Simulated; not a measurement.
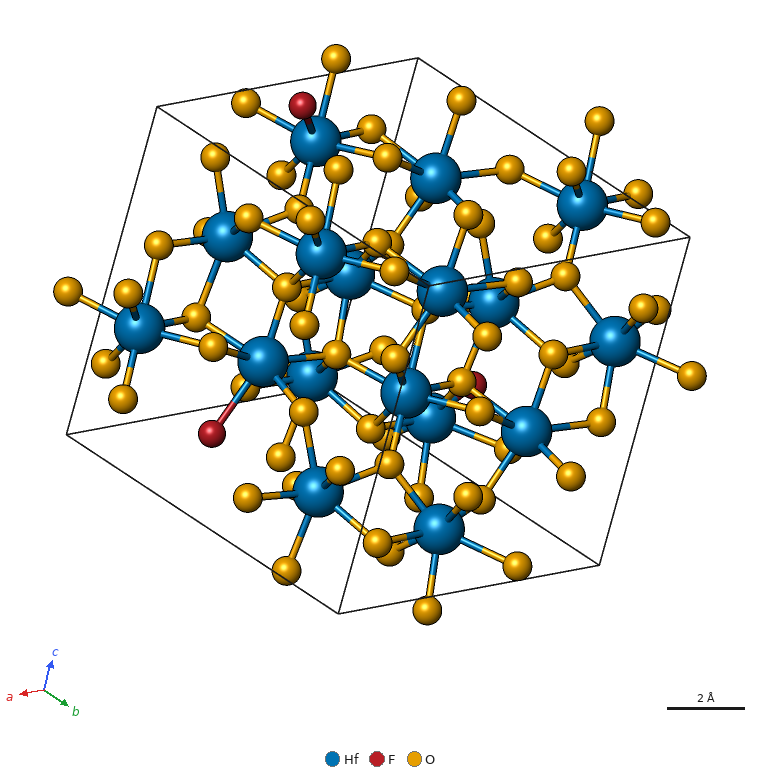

*The starting structure (ball-and-stick view of the cell of the calculation, seen at an oblique angle; bonded neighbours outside the cell are drawn too). An atom can appear more than once, as a periodic image.*

Hf₁₆O₃₁F (charge −1): geometry relaxation (part 1 of 5)

System: Hf₁₆O₃₁F (defect cell, 48 atoms in the cell, total charge −1).
Method: DFT PBE, scalar-relativistic, plane waves, PAW, no spin polarisation.

The structure derives from a Materials Project entry. It belongs to a series of runs on one base structure; here: F on a O site (a), charge -1, atoms relaxed at the host's cell.

The input
```yaml
crystal:
  lattice:
    - [5.2938031672, -5.0692316819, -5.100963652]
    - [-5.2938031672, -5.0692316819, 5.100963652]
    - [-5.2938031672, 5.0692316819, -5.100963652]
  atoms:
    - { symbol: Hf, position: [0.7457930168, 0.3534825884, 0.378217384] }
    - { symbol: Hf, position: [0.2468066334, 0.34910407, 0.8605396529] }
    - { symbol: Hf, position: [0.2451132569, 0.8474886588, 0.3607796262] }
    - { symbol: Hf, position: [0.7468929879, 0.8515041316, 0.8651916885] }
    - { symbol: Hf, position: [0.4787129913, 0.1226100957, 0.883853518] }
    - { symbol: Hf, position: [0.9940121278, 0.1317584434, 0.3954000657] }
    - { symbol: Hf, position: [0.9970594966, 0.6355458502, 0.8981788652] }
    - { symbol: Hf, position: [0.5002954137, 0.636408832, 0.4008108201] }
    - { symbol: Hf, position: [0.5144754202, 0.8671849399, 0.1132508381] }
    - { symbol: Hf, position: [0.0086651657, 0.8630598093, 0.6083399089] }
    - { symbol: Hf, position: [0.0323074358, 0.3728898321, 0.1112557016] }
    - { symbol: Hf, position: [0.5126163624, 0.367414959, 0.6176767746] }
    - { symbol: Hf, position: [0.2623800338, 0.6482342622, 0.6465618123] }
    - { symbol: Hf, position: [0.7619137453, 0.6490946575, 0.1448703812] }
    - { symbol: Hf, position: [0.7627130942, 0.1478913736, 0.6493527902] }
    - { symbol: Hf, position: [0.2648385991, 0.1485117646, 0.1503188675] }
    - { symbol: F, position: [0.7801349875, 0.2829503493, 0.1246512417] }
    - { symbol: O, position: [0.2716199831, 0.280732556, 0.6237909901] }
    - { symbol: O, position: [0.2746952364, 0.7869320732, 0.1242371266] }
    - { symbol: O, position: [0.7744384047, 0.7845802734, 0.6268306697] }
    - { symbol: O, position: [0.5248040585, 0.3950124841, 0.989502977] }
    - { symbol: O, position: [0.0211580389, 0.3979856361, 0.4878049987] }
    - { symbol: O, position: [0.0247737085, 0.899403584, 0.9929812905] }
    - { symbol: O, position: [0.5235180326, 0.8993598021, 0.4918402558] }
    - { symbol: O, position: [0.5261165224, 0.9090039037, 0.8905899147] }
    - { symbol: O, position: [0.0224261222, 0.8998144554, 0.3847848897] }
    - { symbol: O, position: [0.0332960381, 0.4070787722, 0.8867596727] }
    - { symbol: O, position: [0.5251857638, 0.4053311435, 0.3951876197] }
    - { symbol: O, position: [0.2718218887, 0.8853706848, 0.620008567] }
    - { symbol: O, position: [0.7741570005, 0.8876069272, 0.121255323] }
    - { symbol: O, position: [0.7736782679, 0.3852010333, 0.6260021572] }
    - { symbol: O, position: [0.2789590285, 0.386700232, 0.1223092945] }
    - { symbol: O, position: [0.228505331, 0.0924799019, 0.8671480106] }
    - { symbol: O, position: [0.7327508402, 0.0975632568, 0.3710013843] }
    - { symbol: O, position: [0.7359924422, 0.598647161, 0.8728505721] }
    - { symbol: O, position: [0.2374924215, 0.5972752127, 0.3733628976] }
    - { symbol: O, position: [0.4940860087, 0.1265661068, 0.139209038] }
    - { symbol: O, position: [0.9828890527, 0.1119615805, 0.635537887] }
    - { symbol: O, position: [0.982825942, 0.6057609133, 0.1357084305] }
    - { symbol: O, position: [0.4861884311, 0.6160180199, 0.6419439398] }
    - { symbol: O, position: [0.3456115563, 0.6021592453, 0.8752746986] }
    - { symbol: O, position: [0.8379017605, 0.5940114194, 0.369793499] }
    - { symbol: O, position: [0.8449518383, 0.1054952094, 0.8801004933] }
    - { symbol: O, position: [0.3456158957, 0.1015957189, 0.3773102385] }
    - { symbol: O, position: [0.0875251191, 0.7138419396, 0.7370303171] }
    - { symbol: O, position: [0.5928396988, 0.7168895647, 0.2409786787] }
    - { symbol: O, position: [0.5923700765, 0.2169159577, 0.7446598686] }
    - { symbol: O, position: [0.093074722, 0.2175706137, 0.2409543626] }
  host:
    lattice:
      - [5.2938031672, 0.0, 0.0]
      - [0.0, 5.0692316819, 0.0]
      - [0.0, 0.0, 5.100963652]
    atoms:
      - { symbol: Hf, position: [0.0326151828, 0.2662882298, 0.2399855788] }
      - { symbol: Hf, position: [0.4673848172, 0.2662882298, 0.7399855788] }
      - { symbol: Hf, position: [0.5326151828, 0.7337117702, 0.2399855788] }
      - { symbol: Hf, position: [0.9673848172, 0.7337117702, 0.7399855788] }
      - { symbol: O, position: [0.3653937024, 0.0675957338, 0.3831526608] }
      - { symbol: O, position: [0.1346062976, 0.0675957338, 0.8831526608] }
      - { symbol: O, position: [0.7291834423, 0.4628124081, 0.4898617604] }
      - { symbol: O, position: [0.7708165577, 0.4628124081, 0.9898617604] }
      - { symbol: O, position: [0.2708165577, 0.5371875919, 0.9898617604] }
      - { symbol: O, position: [0.2291834423, 0.5371875919, 0.4898617604] }
      - { symbol: O, position: [0.8653937024, 0.9324042662, 0.3831526608] }
      - { symbol: O, position: [0.6346062976, 0.9324042662, 0.8831526608] }
total_charge: -1
basis:
  ecutwfc: 420
  xc_grid: 2
kpoints:
  mp_grid: { grid: [2, 2, 2], shift: [0.5, 0.5, 0.5] }
hamiltonian:
  xc: pbe
scf:
  occupations: { method: gaussian, width: 0.01 }
output:
  forces: true
  stress: false
  eigenvalues: true
  charged_corrections:
    defect_position: [0.7746258, 0.28350528, 0.12572682]
    epsilon: [[21.1335, 0.0, 0.0], [0.0, 26.9551, 0.0], [0.0, 0.0, 24.4135]]
  write_density: true
  write_potential: true
  elf: true
  volumetric_format: npy
relax:
  adjacent_minimum: "off"
  f_tol: 0.025
  max_steps: 45
```

Launch command:
```bash
dft run input.yaml --threads 4 --pin off --max-ram 10240MiB --backend cpu --events-out ev --progress --plain --runs-dir out
```

Output
```
Engine: dft, x86_64-unknown-linux-gnu
Pseudopotentials: kind: paw
Pseudopotential: Hf, paw, valence charge 26, recommended cutoff 420 eV (normal), Hf.paw
Pseudopotential: F, paw, valence charge 7, recommended cutoff 420 eV (normal), F.paw
Pseudopotential: O, paw, valence charge 6, recommended cutoff 420 eV (normal), O.paw
Functional definition: PBE
  parameter kappa = 0.804
  parameter beta = 0.06672455060314922
  exchange = pbe_x(kappa = kappa, mu = beta*pi^2/3)
  correlation = pbe_c(beta = beta)
Crystal: 48 atoms, lattice volume = 547.548 Å³
Basis set: ecut = 420 eV, 10661 PW (Γ), exchange–correlation on 120×120×120 points (8 copies of the dense FFT grid, shifted against one another)
Bands: 366, of which v1, the nominal top of the filled ones, is band 305 counted from 1 (304 counted from 0)
Symmetry: 1 space group operations
Space group: P1 (ITA 1), of the structure as read, at distance tolerance 8.2e-5 Å
k-points: 4 of 8 (time reversal used)
Non-local potential: Hf, projectors of the file, l = 0: 3, l = 1: 2, l = 2: 2, l = 3: 3
Non-local potential: F, projectors of the file, l = 0: 2, l = 1: 2, l = 2: 1
Non-local potential: O, projectors of the file, l = 0: 2, l = 1: 2, l = 2: 1
PAW form: soft (Blöchl's): semilocal exchange-correlation on the pseudo side does not see the compensation charge
PAW one-centre angular grid: Hf, 590 points (default); XC on 64 Gauss nodes
PAW one-centre angular grid: F, 110 points (default); XC on 64 Gauss nodes
PAW one-centre angular grid: O, 110 points (default); XC on 64 Gauss nodes
Initial density: superposition of atomic densities (neutral atoms scaled as one to the charged cell's electrons: chi_scale 0, normalization atom), corrected by the library's trained network
Initial wavefunctions: pseudopotential atomic-orbital guess
Functional: x = pbe(κ = 0.804, μ = 0.2195149727645171), c = pbe(β = 0.06672455060314922)
SCF iter   1: F=—  HF=-270005.721404 eV  |F-HF|=—  |Δ(HF+E_count)|=         —  Δρ=9.60e-3  dr2=4.21e-1  ethr=1.77e-3  ⟨swp⟩=5.5  Hψ=4331  notcnv=0  defer=121
preconditioner: auto → LDOS  [insulator: Δε(μ)=0.019 eV  Ē_g=17.886 eV  σ=0.010 eV  W_gap=0.81  n_scr=200 (ndim 8)  ℏωp=38.2 eV  f_vac=0.044  D(μ)=38.66/eV (n_scr^D=422)  ε∞_Penn≈5.5  β→1.0]
SCF iter   2: F=—  HF=-270005.655002 eV  |F-HF|=—  |Δ(HF+E_count)|=   6.64e-2  Δρ=6.11e-3  dr2=1.46e-1  ethr=6.91e-5  ⟨swp⟩=3.0  Hψ=2964  notcnv=0  defer=213
SCF iter   3: F=—  HF=-270005.598735 eV  |F-HF|=—  |Δ(HF+E_count)|=   5.63e-2  Δρ=1.51e-3  dr2=3.17e-2  ethr=2.39e-5  ⟨swp⟩=2.8  Hψ=2515  notcnv=0  defer=213
SCF iter   4: F=—  HF=-270005.587925 eV  |F-HF|=—  |Δ(HF+E_count)|=   1.08e-2  Δρ=9.43e-4  dr2=1.62e-2  ethr=5.19e-6  ⟨swp⟩=2.0  Hψ=2502  notcnv=0  defer=213
SCF iter   5: F=—  HF=-270005.586676 eV  |F-HF|=—  |Δ(HF+E_count)|=   1.25e-3  Δρ=7.35e-4  dr2=4.48e-3  ethr=2.66e-6  ⟨swp⟩=2.0  Hψ=2246  notcnv=0  defer=213
SCF iter   6: F=—  HF=-270005.584814 eV  |F-HF|=—  |Δ(HF+E_count)|=   1.86e-3  Δρ=2.75e-4  dr2=1.07e-3  ethr=7.34e-7  ⟨swp⟩=2.0  Hψ=2430  notcnv=0  defer=213
SCF iter   7: F=—  HF=-270005.584709 eV  |F-HF|=—  |Δ(HF+E_count)|=   1.05e-4  Δρ=1.59e-4  dr2=1.63e-4  ethr=1.75e-7  ⟨swp⟩=2.0  Hψ=2255  notcnv=0  defer=213
SCF iter   8: F=—  HF=-270005.584683 eV  |F-HF|=—  |Δ(HF+E_count)|=   2.56e-5  Δρ=6.13e-5  dr2=5.10e-5  ethr=2.67e-8  ⟨swp⟩=2.0  Hψ=2439  notcnv=0  defer=213
SCF iter   9: F=—  HF=-270005.584681 eV  |F-HF|=—  |Δ(HF+E_count)|=   2.49e-6  Δρ=3.59e-5  dr2=1.58e-5  ethr=8.35e-9  ⟨swp⟩=2.0  Hψ=2219  notcnv=0  defer=213
SCF iter  10: F=-270005.584673 eV  HF=-270005.584678 eV  |F-HF|=4.84e-6  |Δ(HF+E_count)|=   2.24e-6  Δρ=2.00e-5  dr2=4.83e-6  ethr=2.56e-9  ⟨swp⟩=15.8  Hψ=14967  notcnv=0
SCF 1 converged in 10 iterations: F = -270005.584673 eV  dr2 = 4.83e-6
  greatest PAW one-centre occupation: 0.999 electrons in one spin orbital (limit 2), on the Hf atom at site 11 (counted from 0), in its partial waves of l = 0
relax step   1: F+E_penalty+E_count = -270005.58467348 eV  Δ(F+E_penalty+E_count) = +0.000e0 eV  max|allowed force component| = 1.829e-1 eV/Å  Δτ_max = 0.0000 Å  (10 SCF iters, dr2 threshold 1.56e-5 eV, accepted)
Initial density: handed on by an earlier stage of this run
Initial wavefunctions: those handed on with the density
iter 1 solved again at ethr=6.77e-6 eV; its pass at ethr=3.10e-3 eV (dr2=4.13e-2 eV) is discarded
SCF iter   1: F=—  HF=-270005.612801 eV  |F-HF|=—  |Δ(HF+E_count)|=         —  Δρ=3.40e-3  dr2=4.02e-2  ethr=6.77e-6  ⟨swp⟩=2.0  Hψ=3659  notcnv=0  defer=218
preconditioner: auto → LDOS  [insulator: Δε(μ)=0.017 eV  Ē_g=17.995 eV  σ=0.010 eV  W_gap=0.76  n_scr=200 (ndim 8)  ℏωp=38.2 eV  f_vac=0.042  D(μ)=28.07/eV (n_scr^D=256)  ε∞_Penn≈5.5  β→1.0]
SCF iter   2: F=—  HF=-270005.611000 eV  |F-HF|=—  |Δ(HF+E_count)|=   1.80e-3  Δρ=1.86e-3  dr2=2.32e-2  ethr=6.59e-6  ⟨swp⟩=3.8  Hψ=2513  notcnv=0  defer=218
SCF iter   3: F=—  HF=-270005.603653 eV  |F-HF|=—  |Δ(HF+E_count)|=   7.35e-3  Δρ=4.72e-4  dr2=2.69e-3  ethr=3.81e-6  ⟨swp⟩=3.2  Hψ=2448  notcnv=0  defer=218
SCF iter   4: F=—  HF=-270005.603383 eV  |F-HF|=—  |Δ(HF+E_count)|=   2.70e-4  Δρ=2.05e-4  dr2=6.83e-4  ethr=4.42e-7  ⟨swp⟩=3.0  Hψ=2428  notcnv=0  defer=218
SCF iter   5: F=—  HF=-270005.602116 eV  |F-HF|=—  |Δ(HF+E_count)|=   1.27e-3  Δρ=1.56e-4  dr2=1.55e-4  ethr=1.12e-7  ⟨swp⟩=2.0  Hψ=2266  notcnv=0  defer=218
SCF iter   6: F=—  HF=-270005.602083 eV  |F-HF|=—  |Δ(HF+E_count)|=   3.30e-5  Δρ=5.18e-5  dr2=2.26e-5  ethr=2.54e-8  ⟨swp⟩=2.0  Hψ=2211  notcnv=0  defer=218
SCF iter   7: F=—  HF=-270005.602080 eV  |F-HF|=—  |Δ(HF+E_count)|=   2.95e-6  Δρ=2.10e-5  dr2=4.85e-6  ethr=3.70e-9  ⟨swp⟩=2.0  Hψ=2249  notcnv=0  defer=218
SCF iter   8: F=-270005.602078 eV  HF=-270005.602079 eV  |F-HF|=1.04e-6  |Δ(HF+E_count)|=   2.82e-7  Δρ=1.23e-5  dr2=1.28e-6  ethr=3.43e-10  ⟨swp⟩=15.0  Hψ=14230  notcnv=0
SCF 2 converged in 8 iterations: F = -270005.602078 eV  dr2 = 1.28e-6
relax step   2: F+E_penalty+E_count = -270005.60207841 eV  Δ(F+E_penalty+E_count) = -1.740e-2 eV  max|allowed force component| = 1.274e-1 eV/Å  Δτ_max = 0.0249 Å  (8 SCF iters, dr2 threshold 2.09e-6 eV, accepted)
[... from here on the SCF iterations and repeated set-up lines of each step are left out, up to the last step ...]
SCF 3 converged in 8 iterations: F = -270005.614987 eV  dr2 = 7.11e-7
relax step   3: F+E_penalty+E_count = -270005.61498717 eV  Δ(F+E_penalty+E_count) = -1.291e-2 eV  max|allowed force component| = 6.823e-2 eV/Å  Δτ_max = 0.0091 Å  (8 SCF iters, dr2 threshold 1.02e-6 eV, accepted)
SCF 4 converged in 11 iterations: F = -270005.618976 eV  dr2 = 9.97e-7
relax step   4: F+E_penalty+E_count = -270005.61897571 eV  Δ(F+E_penalty+E_count) = -3.989e-3 eV  max|allowed force component| = 5.056e-2 eV/Å  Δτ_max = 0.0143 Å  (11 SCF iters, dr2 threshold 1.33e-6 eV, accepted)
SCF 5 converged in 17 iterations: F = -270005.621708 eV  dr2 = 5.72e-7
relax step   5: F+E_penalty+E_count = -270005.62170794 eV  Δ(F+E_penalty+E_count) = -2.732e-3 eV  max|allowed force component| = 7.432e-2 eV/Å  Δτ_max = 0.0166 Å  (17 SCF iters, dr2 threshold 7.33e-7 eV, accepted)
SCF 6 converged in 9 iterations: F = -270005.557241 eV  dr2 = 2.15e-6
relax step   6: F+E_penalty+E_count = -270005.55724106 eV  Δ(F+E_penalty+E_count) = +6.447e-2 eV  max|allowed force component| = 7.727e-1 eV/Å  Δτ_max = 0.1974 Å  (9 SCF iters, dr2 threshold 3.03e-6 eV, rejected (line search))
SCF 7 converged in 11 iterations: F = -270005.637208 eV  dr2 = 4.11e-8
relax step   7: F+E_penalty+E_count = -270005.63720818 eV  Δ(F+E_penalty+E_count) = -1.550e-2 eV  max|allowed force component| = 2.081e-1 eV/Å  Δτ_max = 0.0474 Å  (11 SCF iters, accepted)
SCF 8 converged in 8 iterations: F = -270005.678364 eV  dr2 = 4.46e-6
relax step   8: F+E_penalty+E_count = -270005.67836367 eV  Δ(F+E_penalty+E_count) = -4.116e-2 eV  max|allowed force component| = 4.674e-1 eV/Å  Δτ_max = 0.0781 Å  (8 SCF iters, dr2 threshold 4.33e-5 eV, accepted)
SCF 9 converged in 7 iterations: F = -270005.704418 eV  dr2 = 2.24e-5
relax step   9: F+E_penalty+E_count = -270005.70441752 eV  Δ(F+E_penalty+E_count) = -2.605e-2 eV  max|allowed force component| = 8.514e-1 eV/Å  Δτ_max = 0.1407 Å  (7 SCF iters, dr2 threshold 1.00e-4 eV, accepted)
SCF 10 converged in 5 iterations: F = -270005.842161 eV  dr2 = 2.57e-5
relax step  10: F+E_penalty+E_count = -270005.84216073 eV  Δ(F+E_penalty+E_count) = -1.377e-1 eV  max|allowed force component| = 4.876e-1 eV/Å  Δτ_max = 0.0435 Å  (5 SCF iters, dr2 threshold 1.00e-4 eV, accepted)
SCF 11 converged in 6 iterations: F = -270006.041925 eV  dr2 = 4.94e-5
relax step  11: F+E_penalty+E_count = -270006.04192518 eV  Δ(F+E_penalty+E_count) = -1.998e-1 eV  max|allowed force component| = 3.757e-1 eV/Å  Δτ_max = 0.2000 Å  (6 SCF iters, dr2 threshold 7.80e-5 eV, accepted)
SCF 12 converged in 5 iterations: F = -270006.127087 eV  dr2 = 4.18e-5
relax step  12: F+E_penalty+E_count = -270006.12708745 eV  Δ(F+E_penalty+E_count) = -8.516e-2 eV  max|allowed force component| = 2.802e-1 eV/Å  Δτ_max = 0.0775 Å  (5 SCF iters, dr2 threshold 4.63e-5 eV, accepted)
SCF 13 converged in 7 iterations: F = -270006.109952 eV  dr2 = 7.32e-6
relax step  13: F+E_penalty+E_count = -270006.10995188 eV  Δ(F+E_penalty+E_count) = +1.714e-2 eV  max|allowed force component| = 7.658e-1 eV/Å  Δτ_max = 0.2000 Å  (7 SCF iters, dr2 threshold 4.37e-5 eV, rejected (line search))
SCF 14 converged in 9 iterations: F = -270006.206672 eV  dr2 = 3.84e-8
relax step  14: F+E_penalty+E_count = -270006.20667159 eV  Δ(F+E_penalty+E_count) = -7.958e-2 eV  max|allowed force component| = 2.308e-1 eV/Å  Δτ_max = 0.0992 Å  (9 SCF iters, accepted)
SCF 15 converged in 6 iterations: F = -270006.223760 eV  dr2 = 1.33e-5
relax step  15: F+E_penalty+E_count = -270006.22376005 eV  Δ(F+E_penalty+E_count) = -1.709e-2 eV  max|allowed force component| = 2.454e-1 eV/Å  Δτ_max = 0.0976 Å  (6 SCF iters, dr2 threshold 2.96e-5 eV, accepted)
SCF 16 converged in 4 iterations: F = -270006.238322 eV  dr2 = 2.33e-5
relax step  16: F+E_penalty+E_count = -270006.23832226 eV  Δ(F+E_penalty+E_count) = -1.456e-2 eV  max|allowed force component| = 1.039e-1 eV/Å  Δτ_max = 0.0274 Å  (4 SCF iters, dr2 threshold 4.08e-5 eV, accepted)
SCF 17 converged in 7 iterations: F = -270006.230715 eV  dr2 = 1.38e-6
relax step  17: F+E_penalty+E_count = -270006.23071529 eV  Δ(F+E_penalty+E_count) = +7.607e-3 eV  max|allowed force component| = 3.175e-1 eV/Å  Δτ_max = 0.1158 Å  (7 SCF iters, dr2 threshold 1.93e-6 eV, rejected (line search))
SCF 18 converged in 9 iterations: F = -270006.252597 eV  dr2 = 9.10e-9
relax step  18: F+E_penalty+E_count = -270006.25259736 eV  Δ(F+E_penalty+E_count) = -1.428e-2 eV  max|allowed force component| = 7.585e-2 eV/Å  Δτ_max = 0.0565 Å  (9 SCF iters, accepted)
SCF 19 converged in 7 iterations: F = -270006.254954 eV  dr2 = 3.25e-7
relax step  19: F+E_penalty+E_count = -270006.25495399 eV  Δ(F+E_penalty+E_count) = -2.357e-3 eV  max|allowed force component| = 7.603e-2 eV/Å  Δτ_max = 0.0535 Å  (7 SCF iters, dr2 threshold 1.03e-6 eV, accepted)
SCF 20 converged in 5 iterations: F = -270006.256687 eV  dr2 = 1.67e-6
relax step  20: F+E_penalty+E_count = -270006.25668709 eV  Δ(F+E_penalty+E_count) = -1.733e-3 eV  max|allowed force component| = 4.841e-2 eV/Å  Δτ_max = 0.0126 Å  (5 SCF iters, dr2 threshold 3.08e-6 eV, accepted)
SCF 21 converged in 5 iterations: F = -270006.257177 eV  dr2 = 1.99e-7
relax step  21: F+E_penalty+E_count = -270006.25717718 eV  Δ(F+E_penalty+E_count) = -4.901e-4 eV  max|allowed force component| = 1.946e-2 eV/Å  Δτ_max = 0.0047 Å  (5 SCF iters, dr2 threshold 9.50e-7 eV, accepted)
iter 1 solved again at ethr=3.25e-11 eV; its pass at ethr=3.10e-3 eV (dr2=1.98e-7 eV) is discarded
SCF iter   1: F=—  HF=-270006.257153 eV  |F-HF|=—  |Δ(HF+E_count)|=         —  Δρ=6.12e-6  dr2=1.98e-7  ethr=3.25e-11  ⟨swp⟩=1.8  Hψ=3406  notcnv=0
preconditioner: auto → Resta (q_TF=auto, 2.778 Å⁻¹)  ε∞=5.5  [insulator: Δε(μ)=1.118 eV  Ē_g=18.006 eV  σ=0.010 eV  W_gap=1.00  n_scr=200 (ndim 8)  ℏωp=38.2 eV  f_vac=0.041  D(μ)=0.00/eV (n_scr^D=0)  ε∞_Penn≈5.5]
SCF iter   2: F=-270006.257177 eV  HF=-270006.257177 eV  |F-HF|=5.82e-11  |Δ(HF+E_count)|=   2.44e-5  Δρ=3.01e-6  dr2=6.18e-8  ethr=1.64e-11  ⟨swp⟩=7.0  Hψ=10359  notcnv=0
SCF 22 converged in 2 iterations: F = -270006.257177 eV  dr2 = 6.18e-8
relax step  22: F+E_penalty+E_count = -270006.25717729 eV  Δ(F+E_penalty+E_count) = -1.135e-7 eV  max|allowed force component| = 1.949e-2 eV/Å  Δτ_max = 0.0000 Å  (2 SCF iters, accepted)
```

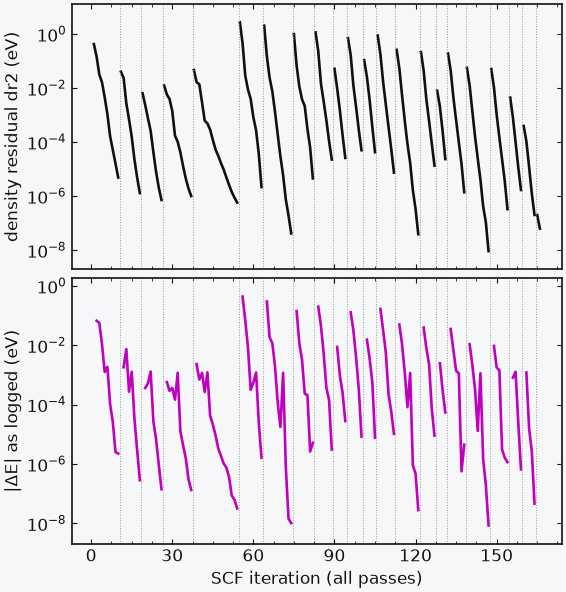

*Convergence of the self-consistent field: density residual dr2 and size of the energy change against the SCF iteration. The dotted lines part the SCF passes of the relaxation: geometry steps, rejected trials and re-solves on a re-selected basis.*

The 22 passes take 2 to 17 iterations each, 166 in all.

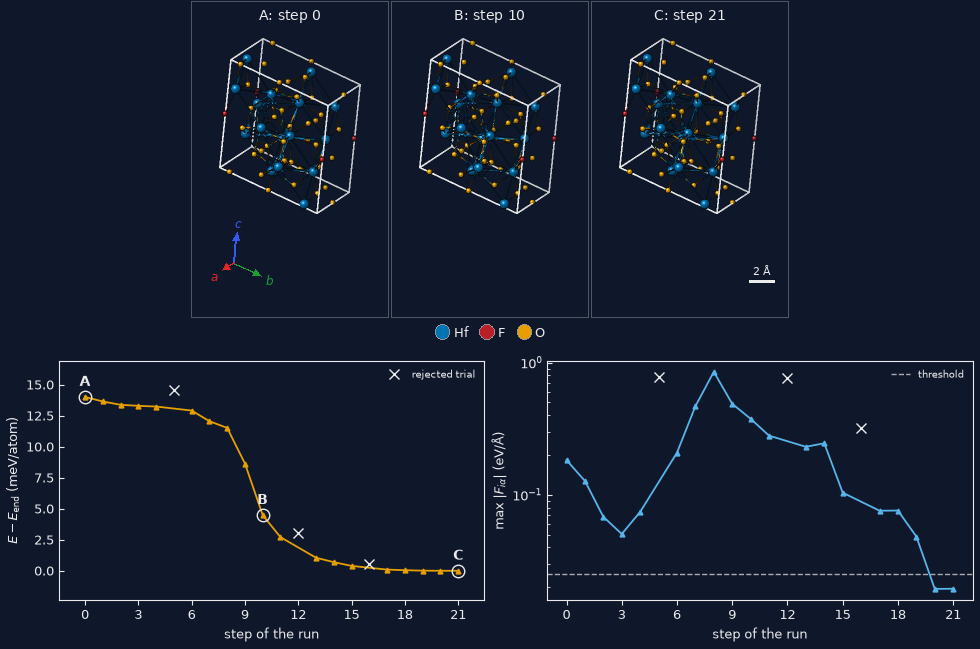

*Frames of the relaxation (ball-and-stick view of the cell of the calculation (origin shifted), seen slightly off an axis) above the curves, on which the letters mark them (the first geometry is step 0 here and step 1 in the log).*

The PBE relaxation behind this (48 atoms in its input) took 18 min (wall time) on 4 threads of AMD EPYC 7R43 (Zen 3), with a peak memory of 3.9 GiB. The machine was shared, and the program was a development build.
